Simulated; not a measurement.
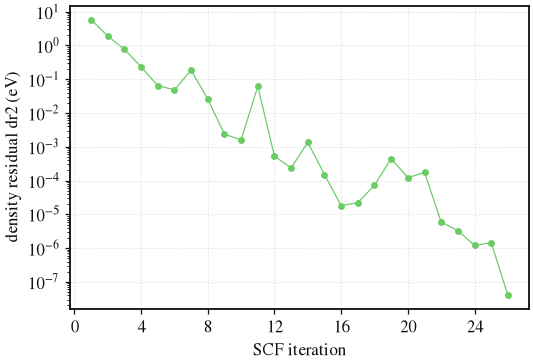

The plot shows the SCF iterations of a calculation: density residual dr2. dr2 is the charge part; the magnetisation has a residual of its own.

- system: Mn₃Al (Fm-3m, 4 atoms in the cell)
- method: DFT PBEsol, scalar-relativistic, plane waves, PAW; cutoff 420 eV, 12×12×12 k-mesh, Gaussian smearing of 0.1 eV, collinear spins

### Was self-consistency reached?

The run converged; it took 26 iterations. The residual falls unevenly and jumps up by a factor of two or more 5 times on the way down, most sharply at step 11 (by a factor of about 40). The program keeps the magnetisation out of the quasi-Newton mixer until iteration 16 and then restarts the mixer with it.

### What is the residual at the start and at the end?

It starts near 6 and ends near 4 × 10⁻⁸ eV.

The PBEsol single point behind this (4 atoms in its input) took 35 s of wall time on one thread of Intel Xeon Platinum 8259CL (Skylake/Cascade Lake), with a peak memory of 0.49 GiB. The host was shared with other jobs. The program was a development build.
